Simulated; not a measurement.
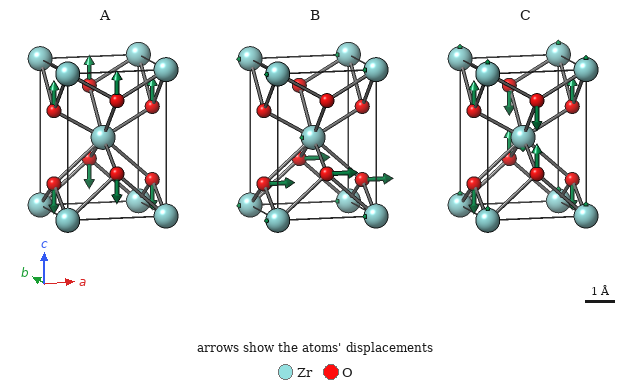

Modes of solid ZrO2, space group P4₂/nmc (No. 137), at the zone centre (one member of each degenerate set). The green arrows are the displacements of the atoms (eigenvector over the root of the mass), of arbitrary overall length and sign. Style: ball-and-stick. Shown: the cell of the calculation, slightly off an axis.

The calculation used DFT r2SCAN, scalar-relativistic, plane waves, PAW.

Frequencies are those without the non-analytic (LO–TO) term.

Question: Give the symmetry species and the selection rules of each.

Answer: A is B₂u, silent by symmetry (neither infrared- nor Raman-active) (647 cm⁻¹). B is E_u, infrared-active by symmetry (102 cm⁻¹). C is B₁g, Raman-active by symmetry (598 cm⁻¹). The crystal has a centre of inversion, so no mode is both.

Run time: a run of the r2SCAN phonon calculation behind this needed 75 s (wall time) on 2 threads of virtual AMD Turin (Zen 5), with a peak memory of 0.91 GiB. The host was shared, and the program was a development build.
